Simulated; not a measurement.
System: Sr2HfO4.

```cif
data_structure
_symmetry_space_group_name_H-M 'P 1'
_symmetry_Int_Tables_number 1
_cell_length_a 4.1265
_cell_length_b 4.1265
_cell_length_c 12.8062
_cell_angle_alpha 90.000
_cell_angle_beta 90.000
_cell_angle_gamma 90.000
_cell_volume 218.06
loop_
_atom_site_label
_atom_site_type_symbol
_atom_site_fract_x
_atom_site_fract_y
_atom_site_fract_z
_atom_site_occupancy
Sr1 Sr 0.50000 0.50000 0.14773 1
Sr2 Sr 0.00000 0.00000 0.64773 1
Sr3 Sr 0.00000 0.00000 0.35227 1
Sr4 Sr 0.50000 0.50000 0.85227 1
Hf1 Hf 0.00000 0.00000 0.00000 1
Hf2 Hf 0.50000 0.50000 0.50000 1
O1 O 0.00000 0.50000 0.00000 1
O2 O 0.50000 0.00000 0.50000 1
O3 O 0.50000 0.00000 0.00000 1
O4 O 0.00000 0.50000 0.50000 1
O5 O 0.50000 0.50000 0.33529 1
O6 O 0.00000 0.00000 0.83529 1
O7 O 0.00000 0.00000 0.16471 1
O8 O 0.50000 0.50000 0.66471 1
```

Space group I4/mmm; a cell that goes back to a database of computed crystals (as listed there, or changed since), not necessarily the ambient phase; started from the database structure prototype, which need not be the ambient phase.

Method: DFT, PBE, plane waves, PAW.

What will maps of the valence pseudo-density and electron localisation function show?

Sr–O (2.40 Å): ρ at the midpoint is about 0.33 e/Å³; the ELF peaks at about 0.85 in the valence shell of O, 0.6 Å from its nucleus, and drops to about 0.10 between the two atoms; a largely ionic contact.
Hf–O (2.11 Å): the density is about 0.73 e/Å³ at the midpoint; the ELF peaks at about 0.85 in the valence shell of O, 0.6 Å from its nucleus, and drops to about 0.20 between the two atoms: no shared electron pair shows on this line.

Metal or insulator at this level of theory?

It is gapped, with a Kohn–Sham gap of 3.7 eV at the computed k-points, an upper bound to the gap of this method.

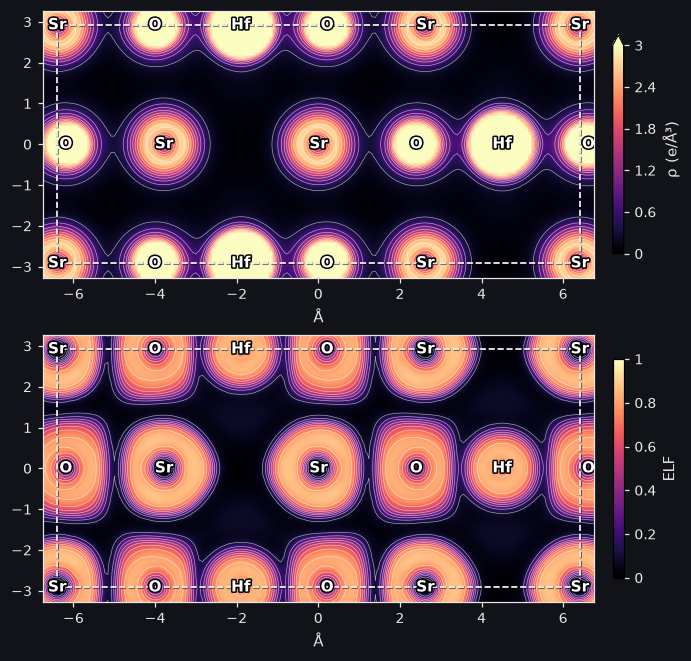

Computed valence pseudo-density and electron localisation function on the (11̄0) plane of the conventional cell, in this order. 

Time and hardware: the PBE relaxation behind this (7 atoms in its input) took 15 s of wall time on 4 threads of AMD EPYC 9R45 (Zen 5), with a peak memory of 0.67 GiB. Command: `dft run input.yaml --threads 4 --pin off --max-ram 6451MiB --backend cpu --events-out ev --progress --plain --runs-dir out`. The host was shared with other jobs. The program was a development build.
